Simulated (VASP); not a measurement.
# Run report: Si, optical-spectrum calculation (part 3 of 3)

Si (6 atoms in the cell); Kohn-Sham DFT of a periodic cell, PBEsol with D3, VASP PAW PBE potentials, recommended, no spin polarisation (VASP 6.6.1); cutoff 520 eV, 6×6×6 k-mesh, Gaussian smearing of 0.05 eV. The structure derives from a Materials Project entry.

Geometry of the input (Å; fractional positions):
```
-3.3361  3.3361  3.3361
3.3361  -3.3361  3.3361
3.3361  3.3361  -3.3361
Si 0.5000  0.7500  0.2500
Si 0.2500  0.7500  0.5000
Si 0.2500  0.5000  0.7500
Si 0.5000  0.2500  0.7500
Si 0.7500  0.5000  0.2500
Si 0.7500  0.2500  0.5000
```

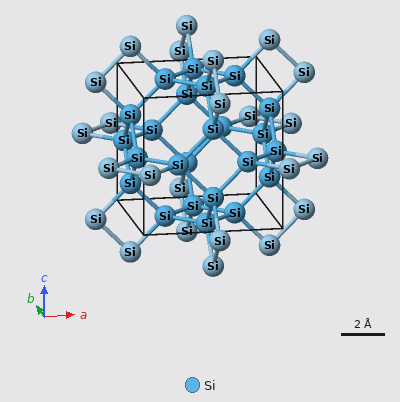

Fig. 1: The structure as given in the input (ball-and-stick view of the cell 2 times as large as that of the calculation, set on its symmetry axes, seen slightly off an axis; neighbours outside the cell are drawn fainter).

Parts of OUTCAR, continued:
```
    28.56993     0.75147     0.75147     0.75147     0.00000    -0.00000     0.00000
    28.87066     0.75690     0.75690     0.75690     0.00000    -0.00000     0.00000
    29.17140     0.76216     0.76216     0.76216     0.00000    -0.00000     0.00000
    29.47213     0.76724     0.76724     0.76724     0.00000    -0.00000     0.00000
    29.77287     0.77215     0.77215     0.77215     0.00000    -0.00000     0.00000

  frequency dependent IMAGINARY DIELECTRIC FUNCTION (independent particle, no local field effects) current-current
     E(ev)      X         Y         Z        XY        YZ        ZX
  --------------------------------------------------------------------------------------------------------------
     0.00000    34.57386    34.57386    34.57386    -0.00000    -0.00000     0.00000
     0.30074     3.54669     3.54669     3.54669    -0.00000    -0.00000     0.00000
     0.60147     1.87985     1.87985     1.87985    -0.00000    -0.00000     0.00000
     0.90221     1.34187     1.34187     1.34187    -0.00000    -0.00000     0.00000
     1.20294     1.22980     1.22980     1.22980    -0.00000    -0.00000     0.00000
     1.50368     1.49825     1.49825     1.49825    -0.00000    -0.00000    -0.00000
     1.80442     1.46054     1.46054     1.46054    -0.00000    -0.00000     0.00000
     2.10515     7.00541     7.00541     7.00541    -0.00000    -0.00000     0.00000
     2.40589     9.24753     9.24753     9.24753     0.00000     0.00000     0.00000
     2.70662    12.19766    12.19766    12.19766    -0.00000     0.00000     0.00000
     3.00736     9.97505     9.97505     9.97505     0.00000     0.00000     0.00000
     3.30810    16.18081    16.18081    16.18081    -0.00000    -0.00000     0.00000
     3.60883    20.81339    20.81339    20.81339     0.00000    -0.00000     0.00000
     3.90957    17.24428    17.24428    17.24428     0.00000    -0.00000     0.00000
     4.21030    30.11257    30.11257    30.11257     0.00000    -0.00000     0.00000
     4.51104    16.45937    16.45937    16.45937    -0.00000    -0.00000     0.00000
     4.81178     9.80545     9.80545     9.80545     0.00000    -0.00000     0.00000
     5.11251     7.33798     7.33798     7.33798    -0.00000    -0.00000    -0.00000
     5.41325    10.24504    10.24504    10.24504     0.00000    -0.00000    -0.00000
     5.71399     7.37768     7.37768     7.37768     0.00000    -0.00000     0.00000
     6.01472     7.97583     7.97583     7.97583    -0.00000     0.00000     0.00000
     6.31546     4.13024     4.13024     4.13024     0.00000     0.00000    -0.00000
     6.61619     3.22436     3.22436     3.22436    -0.00000     0.00000     0.00000
     6.91693     3.93271     3.93271     3.93271    -0.00000    -0.00000    -0.00000
     7.21767     2.54071     2.54071     2.54071    -0.00000    -0.00000    -0.00000
     7.51840     2.14529     2.14529     2.14529    -0.00000    -0.00000     0.00000
     7.81914     1.70036     1.70036     1.70036    -0.00000    -0.00000     0.00000
     8.11987     1.33948     1.33948     1.33948     0.00000     0.00000     0.00000
     8.42061     1.13156     1.13156     1.13156     0.00000     0.00000     0.00000
     8.72135     1.05041     1.05041     1.05041    -0.00000    -0.00000     0.00000
     9.02208     1.00673     1.00673     1.00673     0.00000    -0.00000    -0.00000
     9.32282     0.64283     0.64283     0.64283    -0.00000    -0.00000     0.00000
     9.62355     0.49374     0.49374     0.49374     0.00000    -0.00000     0.00000
     9.92429     0.38504     0.38504     0.38504     0.00000     0.00000    -0.00000
    10.22503     0.34527     0.34527     0.34527    -0.00000     0.00000    -0.00000
    10.52576     0.31491     0.31491     0.31491     0.00000    -0.00000     0.00000
    10.82650     0.50305     0.50305     0.50305    -0.00000    -0.00000    -0.00000
    11.12723     0.41034     0.41034     0.41034    -0.00000     0.00000    -0.00000
    11.42797     0.59121     0.59121     0.59121     0.00000    -0.00000    -0.00000
    11.72871     0.46453     0.46453     0.46453    -0.00000    -0.00000    -0.00000
    12.02944     0.46576     0.46576     0.46576     0.00000     0.00000    -0.00000
    12.33018     0.42367     0.42367     0.42367    -0.00000    -0.00000     0.00000
    12.63091     0.25092     0.25092     0.25092     0.00000     0.00000    -0.00000
    12.93165     0.34466     0.34466     0.34466     0.00000     0.00000     0.00000
    13.23239     0.24719     0.24719     0.24719    -0.00000    -0.00000     0.00000
    13.53312     0.30107     0.30107     0.30107     0.00000     0.00000     0.00000
    13.83386     0.17772     0.17772     0.17772    -0.00000    -0.00000     0.00000
    14.13460     0.13909     0.13909     0.13909    -0.00000    -0.00000     0.00000
    14.43533     0.12188     0.12188     0.12188     0.00000    -0.00000     0.00000
    14.73607     0.13456     0.13456     0.13456    -0.00000     0.00000    -0.00000
    15.03680     0.10566     0.10566     0.10566     0.00000     0.00000    -0.00000
    15.33754     0.10436     0.10436     0.10436    -0.00000     0.00000     0.00000
    15.63828     0.11194     0.11194     0.11194     0.00000    -0.00000    -0.00000
    15.93901     0.03646     0.03646     0.03646     0.00000     0.00000     0.00000
    16.23975     0.03356     0.03356     0.03356     0.00000    -0.00000     0.00000
    16.54048     0.03883     0.03883     0.03883    -0.00000    -0.00000    -0.00000
    16.84122     0.02870     0.02870     0.02870    -0.00000     0.00000    -0.00000
    17.14196     0.03170     0.03170     0.03170    -0.00000    -0.00000     0.00000
    17.44269     0.02439     0.02439     0.02439     0.00000    -0.00000    -0.00000
    17.74343     0.02134     0.02134     0.02134     0.00000    -0.00000    -0.00000
    18.04416     0.03139     0.03139     0.03139    -0.00000    -0.00000    -0.00000
    18.34490     0.02350     0.02350     0.02350     0.00000    -0.00000    -0.00000
    18.64564     0.02065     0.02065     0.02065    -0.00000    -0.00000    -0.00000
    18.94637     0.00748     0.00748     0.00748    -0.00000    -0.00000    -0.00000
    19.24711     0.00812     0.00812     0.00812    -0.00000    -0.00000    -0.00000
    19.54784     0.00397     0.00397     0.00397    -0.00000    -0.00000     0.00000
    19.84858     0.00633     0.00633     0.00633    -0.00000    -0.00000     0.00000
    20.14932     0.00409     0.00409     0.00409     0.00000    -0.00000     0.00000
    20.45005     0.00347     0.00347     0.00347    -0.00000    -0.00000     0.00000
    20.75079     0.00331     0.00331     0.00331    -0.00000    -0.00000    -0.00000
    21.05152     0.00258     0.00258     0.00258    -0.00000     0.00000    -0.00000
    21.35226     0.00159     0.00159     0.00159     0.00000     0.00000    -0.00000
    21.65300     0.00123     0.00123     0.00123    -0.00000    -0.00000     0.00000
    21.95373     0.00172     0.00172     0.00172    -0.00000     0.00000     0.00000
    22.25447     0.00184     0.00184     0.00184    -0.00000    -0.00000     0.00000
    22.55520     0.00097     0.00097     0.00097     0.00000    -0.00000     0.00000
    22.85594     0.00091     0.00091     0.00091     0.00000    -0.00000     0.00000
    23.15668     0.00040     0.00040     0.00040    -0.00000    -0.00000     0.00000
    23.45741     0.00032     0.00032     0.00032     0.00000    -0.00000     0.00000
    23.75815     0.00018     0.00018     0.00018     0.00000    -0.00000     0.00000
    24.05889     0.00027     0.00027     0.00027    -0.00000    -0.00000     0.00000
    24.35962     0.00014     0.00014     0.00014     0.00000    -0.00000     0.00000
    24.66036     0.00012     0.00012     0.00012     0.00000    -0.00000     0.00000
    24.96109     0.00011     0.00011     0.00011     0.00000    -0.00000     0.00000
    25.26183     0.00010     0.00010     0.00010     0.00000    -0.00000     0.00000
    25.56257     0.00010     0.00010     0.00010     0.00000    -0.00000     0.00000
    25.86330     0.00009     0.00009     0.00009     0.00000    -0.00000     0.00000
    26.16404     0.00008     0.00008     0.00008     0.00000    -0.00000     0.00000
    26.46477     0.00008     0.00008     0.00008     0.00000    -0.00000     0.00000
    26.76551     0.00007     0.00007     0.00007     0.00000    -0.00000     0.00000
    27.06625     0.00007     0.00007     0.00007     0.00000    -0.00000     0.00000
    27.36698     0.00006     0.00006     0.00006     0.00000    -0.00000     0.00000
    27.66772     0.00006     0.00006     0.00006     0.00000    -0.00000     0.00000
    27.96845     0.00006     0.00006     0.00006     0.00000    -0.00000     0.00000
    28.26919     0.00005     0.00005     0.00005     0.00000    -0.00000     0.00000
    28.56993     0.00005     0.00005     0.00005     0.00000    -0.00000     0.00000
    28.87066     0.00005     0.00005     0.00005     0.00000    -0.00000     0.00000
    29.17140     0.00004     0.00004     0.00004     0.00000    -0.00000     0.00000
    29.47213     0.00004     0.00004     0.00004     0.00000    -0.00000     0.00000
    29.77287     0.00004     0.00004     0.00004     0.00000    -0.00000     0.00000

  frequency dependent      REAL DIELECTRIC FUNCTION (independent particle, no local field effects) current-current
     E(ev)        X           Y           Z          XY          YZ          ZX
  --------------------------------------------------------------------------------------------------------------
     0.00000    11.38609    11.38609    11.38609    -0.00000    -0.00000     0.00000
     0.30074    11.46800    11.46800    11.46800    -0.00000    -0.00000     0.00000
     0.60147    11.64525    11.64525    11.64525    -0.00000    -0.00000     0.00000
     0.90221    12.14161    12.14161    12.14161    -0.00000    -0.00000     0.00000
     1.20294    12.91327    12.91327    12.91327    -0.00000    -0.00000     0.00000
     1.50368    13.89380    13.89380    13.89380    -0.00000    -0.00000     0.00000
     1.80442    16.07675    16.07675    16.07675    -0.00000    -0.00000     0.00000
     2.10515    21.19537    21.19537    21.19537    -0.00000    -0.00000     0.00000
     2.40589    13.38461    13.38461    13.38461    -0.00000    -0.00000     0.00000
     2.70662    16.01315    16.01315    16.01315    -0.00000    -0.00000     0.00000
     3.00736    17.66093    17.66093    17.66093    -0.00000    -0.00000     0.00000
     3.30810    11.78843    11.78843    11.78843     0.00000    -0.00000    -0.00000
     3.60883    10.24465    10.24465    10.24465     0.00000     0.00000    -0.00000
     3.90957     7.06316     7.06316     7.06316    -0.00000    -0.00000     0.00000
     4.21030     5.05587     5.05587     5.05587    -0.00000    -0.00000    -0.00000
     4.51104    -8.58431    -8.58431    -8.58431     0.00000     0.00000    -0.00000
     4.81178   -10.55291   -10.55291   -10.55291    -0.00000    -0.00000    -0.00000
     5.11251    -5.35162    -5.35162    -5.35162     0.00000     0.00000    -0.00000
     5.41325    -8.59356    -8.59356    -8.59356    -0.00000     0.00000    -0.00000
     5.71399    -5.24903    -5.24903    -5.24903     0.00000     0.00000     0.00000
     6.01472    -6.77516    -6.77516    -6.77516     0.00000     0.00000    -0.00000
     6.31546    -5.61124    -5.61124    -5.61124     0.00000     0.00000    -0.00000
     6.61619    -3.73487    -3.73487    -3.73487     0.00000     0.00000    -0.00000
     6.91693    -5.12016    -5.12016    -5.12016    -0.00000     0.00000    -0.00000
     7.21767    -4.39066    -4.39066    -4.39066     0.00000     0.00000     0.00000
     7.51840    -3.44375    -3.44375    -3.44375     0.00000     0.00000     0.00000
     7.81914    -3.85661    -3.85661    -3.85661     0.00000     0.00000    -0.00000
     8.11987    -3.23229    -3.23229    -3.23229     0.00000     0.00000    -0.00000
     8.42061    -2.97040    -2.97040    -2.97040     0.00000     0.00000    -0.00000
     8.72135    -2.35006    -2.35006    -2.35006     0.00000     0.00000    -0.00000
     9.02208    -1.86535    -1.86535    -1.86535     0.00000     0.00000    -0.00000
     9.32282    -2.19864    -2.19864    -2.19864     0.00000     0.00000    -0.00000
     9.62355    -1.70352    -1.70352    -1.70352     0.00000     0.00000    -0.00000
     9.92429    -1.36499    -1.36499    -1.36499     0.00000     0.00000    -0.00000
    10.22503    -1.31465    -1.31465    -1.31465     0.00000     0.00000    -0.00000
    10.52576    -1.00680    -1.00680    -1.00680     0.00000     0.00000    -0.00000
    10.82650    -0.84694    -0.84694    -0.84694    -0.00000     0.00000    -0.00000
    11.12723    -0.67313    -0.67313    -0.67313     0.00000     0.00000    -0.00000
    11.42797    -0.62706    -0.62706    -0.62706     0.00000     0.00000    -0.00000
    11.72871    -0.56946    -0.56946    -0.56946     0.00000     0.00000    -0.00000
    12.02944    -0.57443    -0.57443    -0.57443     0.00000     0.00000    -0.00000
    12.33018    -0.64701    -0.64701    -0.64701    -0.00000     0.00000    -0.00000
    12.63091    -0.44521    -0.44521    -0.44521     0.00000     0.00000    -0.00000
    12.93165    -0.44732    -0.44732    -0.44732     0.00000     0.00000    -0.00000
    13.23239    -0.41509    -0.41509    -0.41509     0.00000     0.00000    -0.00000
    13.53312    -0.34252    -0.34252    -0.34252     0.00000     0.00000    -0.00000
    13.83386    -0.33802    -0.33802    -0.33802     0.00000     0.00000    -0.00000
    14.13460    -0.23126    -0.23126    -0.23126     0.00000     0.00000    -0.00000
    14.43533    -0.18544    -0.18544    -0.18544     0.00000     0.00000    -0.00000
    14.73607    -0.10470    -0.10470    -0.10470     0.00000     0.00000    -0.00000
    15.03680    -0.06148    -0.06148    -0.06148     0.00000     0.00000    -0.00000
    15.33754    -0.02237    -0.02237    -0.02237     0.00000     0.00000    -0.00000
    15.63828     0.00581     0.00581     0.00581     0.00000     0.00000    -0.00000
    15.93901     0.05462     0.05462     0.05462     0.00000     0.00000    -0.00000
    16.23975     0.10720     0.10720     0.10720     0.00000     0.00000    -0.00000
    16.54048     0.14357     0.14357     0.14357     0.00000     0.00000    -0.00000
    16.84122     0.19291     0.19291     0.19291     0.00000     0.00000    -0.00000
    17.14196     0.21357     0.21357     0.21357     0.00000     0.00000    -0.00000
    17.44269     0.24626     0.24626     0.24626     0.00000     0.00000    -0.00000
    17.74343     0.29117     0.29117     0.29117     0.00000     0.00000    -0.00000
    18.04416     0.30741     0.30741     0.30741     0.00000     0.00000    -0.00000
    18.34490     0.32516     0.32516     0.32516     0.00000     0.00000    -0.00000
    18.64564     0.35546     0.35546     0.35546     0.00000     0.00000    -0.00000
    18.94637     0.37950     0.37950     0.37950     0.00000     0.00000    -0.00000
    19.24711     0.40291     0.40291     0.40291     0.00000     0.00000    -0.00000
    19.54784     0.42486     0.42486     0.42486     0.00000     0.00000    -0.00000
    19.84858     0.44677     0.44677     0.44677     0.00000     0.00000    -0.00000
    20.14932     0.46158     0.46158     0.46158     0.00000     0.00000    -0.00000
    20.45005     0.48252     0.48252     0.48252     0.00000     0.00000    -0.00000
    20.75079     0.50068     0.50068     0.50068     0.00000     0.00000    -0.00000
    21.05152     0.51437     0.51437     0.51437     0.00000     0.00000    -0.00000
    21.35226     0.53086     0.53086     0.53086     0.00000     0.00000    -0.00000
    21.65300     0.54577     0.54577     0.54577     0.00000     0.00000    -0.00000
    21.95373     0.55974     0.55974     0.55974     0.00000     0.00000    -0.00000
    22.25447     0.57327     0.57327     0.57327     0.00000     0.00000    -0.00000
    22.55520     0.58509     0.58509     0.58509     0.00000     0.00000    -0.00000
    22.85594     0.59721     0.59721     0.59721     0.00000     0.00000    -0.00000
    23.15668     0.60898     0.60898     0.60898     0.00000     0.00000    -0.00000
    23.45741     0.61968     0.61968     0.61968     0.00000     0.00000    -0.00000
    23.75815     0.63044     0.63044     0.63044     0.00000     0.00000    -0.00000
    24.05889     0.64053     0.64053     0.64053     0.00000     0.00000    -0.00000
    24.35962     0.65018     0.65018     0.65018     0.00000     0.00000    -0.00000
    24.66036     0.65944     0.65944     0.65944     0.00000     0.00000    -0.00000
    24.96109     0.66830     0.66830     0.66830     0.00000     0.00000    -0.00000
    25.26183     0.67680     0.67680     0.67680     0.00000     0.00000    -0.00000
    25.56257     0.68495     0.68495     0.68495     0.00000     0.00000    -0.00000
    25.86330     0.69279     0.69279     0.69279     0.00000     0.00000    -0.00000
    26.16404     0.70032     0.70032     0.70032     0.00000     0.00000    -0.00000
    26.46477     0.70757     0.70757     0.70757     0.00000     0.00000    -0.00000
    26.76551     0.71455     0.71455     0.71455     0.00000     0.00000    -0.00000
    27.06625     0.72128     0.72128     0.72128     0.00000     0.00000    -0.00000
    27.36698     0.72776     0.72776     0.72776     0.00000     0.00000    -0.00000
    27.66772     0.73401     0.73401     0.73401     0.00000     0.00000    -0.00000
    27.96845     0.74004     0.74004     0.74004     0.00000     0.00000    -0.00000
    28.26919     0.74586     0.74586     0.74586     0.00000     0.00000    -0.00000
    28.56993     0.75148     0.75148     0.75148     0.00000     0.00000    -0.00000
    28.87066     0.75692     0.75692     0.75692     0.00000     0.00000    -0.00000
    29.17140     0.76217     0.76217     0.76217     0.00000     0.00000    -0.00000
    29.47213     0.76725     0.76725     0.76725     0.00000     0.00000    -0.00000
    29.77287     0.77217     0.77217     0.77217     0.00000     0.00000    -0.00000
```

CONTCAR:
```
Si
   1.00000000000000
    -3.3360831900000001    3.3360831900000001    3.3360831900000001
     3.3360831900000001   -3.3360831900000001    3.3360831900000001
     3.3360831900000001    3.3360831900000001   -3.3360831900000001
  Si
     6
Direct
     0.5000000000000000    0.7500000000000000    0.2500000000000000
     0.2500000000000000    0.7500000000000000    0.5000000000000000
     0.2500000000000000    0.5000000000000000    0.7500000000000000
     0.5000000000000000    0.2500000000000000    0.7500000000000000
     0.7500000000000000    0.5000000000000000    0.2500000000000000
     0.7500000000000000    0.2500000000000000    0.5000000000000000

  0.00000000E+00  0.00000000E+00  0.00000000E+00
  0.00000000E+00  0.00000000E+00  0.00000000E+00
  0.00000000E+00  0.00000000E+00  0.00000000E+00
  0.00000000E+00  0.00000000E+00  0.00000000E+00
  0.00000000E+00  0.00000000E+00  0.00000000E+00
  0.00000000E+00  0.00000000E+00  0.00000000E+00
```

Results in brief:

```csv
quantity,value
outcome,converged
space group (tolerance 0.01 Å),Im-3m (229)
electrons treated,24
free energy,−33.5221 eV
dispersion energy,−0.5538 eV
Fermi energy of the self-consistent step,3.980 eV
gap on the k-point mesh,0.03 eV
pressure,0.24 GPa
largest force (length of the vector),under 0.001 eV/Å
hardware,"1 thread of Intel Xeon (Sapphire Rapids), 64 GiB of memory available, shared host"
wall time,64 s
peak memory,0.37 GiB
```
